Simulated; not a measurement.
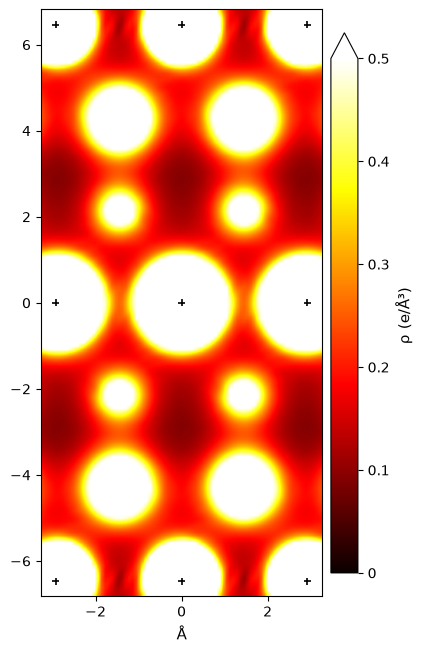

The valence electron density on a plane through atoms (crosses mark nuclei in the plane).

Theory: Kohn-Sham DFT of a periodic cell, PBE0, built-in PAW.

Candidates:
A. Pt, a = 2.80 Å, b = 2.80 Å, c = 4.86 Å, α = 90.00°, β = 90.00°, γ = 120.00°. Space group P6₃/mmc; a cell that goes back to a database of computed crystals (as listed there, or changed since), not necessarily the ambient phase; computed pressure about −17 GPa in this cell.
B. CuAu, a = 2.92 Å, b = 2.92 Å, c = 12.94 Å, α = 90.00°, β = 90.00°, γ = 120.00°. Space group R-3m; a cell that goes back to a database of computed crystals (as listed there, or changed since), not necessarily the ambient phase; computed pressure about −6 GPa in this cell.

> Which candidate gave the map?

Candidate B: CuAu on the (100) plane of the conventional cell, which holds Au and Cu. Cu–Cu (2.92 Å): the density is about 0.11 e/Å³ at the midpoint. Au–Au (2.92 Å): ρ is about 0.26 e/Å³ halfway.

Cost: of two timed runs behind this (PBE0 single point; inputs of 2 atoms), the shorter took 72 s of wall time and the longer 2.2 min, on 2 threads of Intel Xeon at 2.5 GHz (Skylake/Cascade Lake). The hosts were shared, so the times are rough. The program was a development build.
